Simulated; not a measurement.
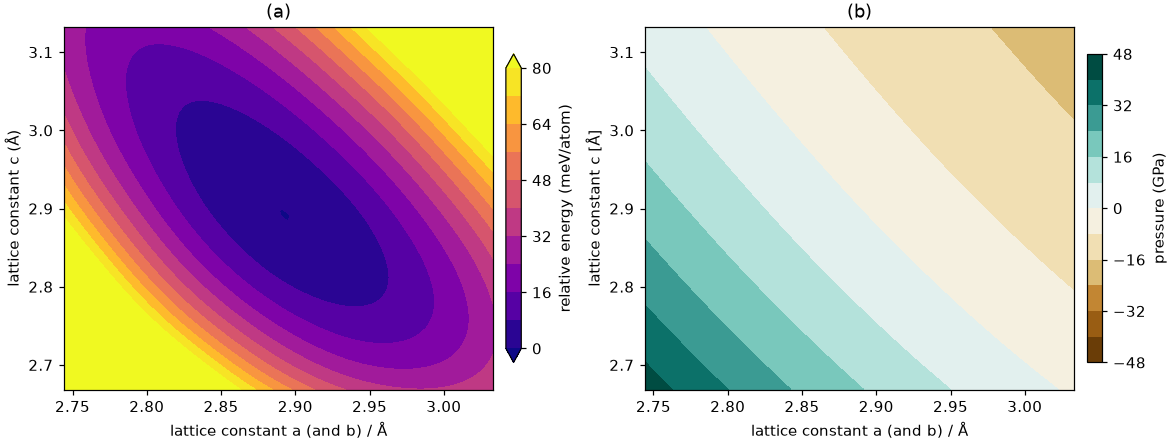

AlNi (P4/mmm, No. 123; 2 atoms in the cell). The energy is mapped over the lattice constants a and c of the conventional cell. The first coordinate is: lattice constant a (and b); the second: lattice constant c. Nothing is relaxed (symmetry fixes all fractional coordinates). The scan uses a 7 × 7 grid. Points are written as (first, second). Energies: meV/atom, counted from the lowest grid point. The runs have no spin polarisation; a magnetic state may lie lower. The calculation used DFT PBE, scalar-relativistic, plane waves, PAW. Settings: cutoff 520 eV, k-mesh 16×16×16, gaussian smearing 0.15 eV, no spin polarisation.

Panel (a) is the energy and panel (b) the computed pressure on the same grid.

The picture shows filled contours, one colour for all values above the top of the scale. Between grid points the surface is interpolated.

Q: How does the pressure vary over the map, and what is it at the lowest grid point?

A: It runs from −19 GPa at (3.033 Å, 3.132 Å) to 44 GPa at (2.744 Å, 2.668 Å). At the lowest grid point, (2.889 Å, 2.900 Å), it is 0 GPa.

```csv
"lattice constant c ↓, lattice constant a (and b) →",2.744,2.792,2.841,2.889,2.937,2.985,3.033
3.132,5,−1,−6,−10,−14,−16,−19
3.055,10,3,−3,−7,−11,−14,−17
2.978,15,7,1,−4,−8,−12,−15
2.900,21,13,6,0,−5,−9,−12
2.823,27,19,11,5,−1,−5,−9
2.746,35,26,17,10,4,−1,−6
2.668,44,34,24,16,10,4,−1
```

PAW datasets: the set soft_1.

The run behind this (2 atoms in its input) took 14 min on 2 threads of Arm Neoverse N1. Command: `dft run input.yaml --threads 2 --pin off --max-ram 4096MiB --backend cpu --events-out ev --progress --plain --runs-dir out`. The host was shared with other jobs. The program was a development build.
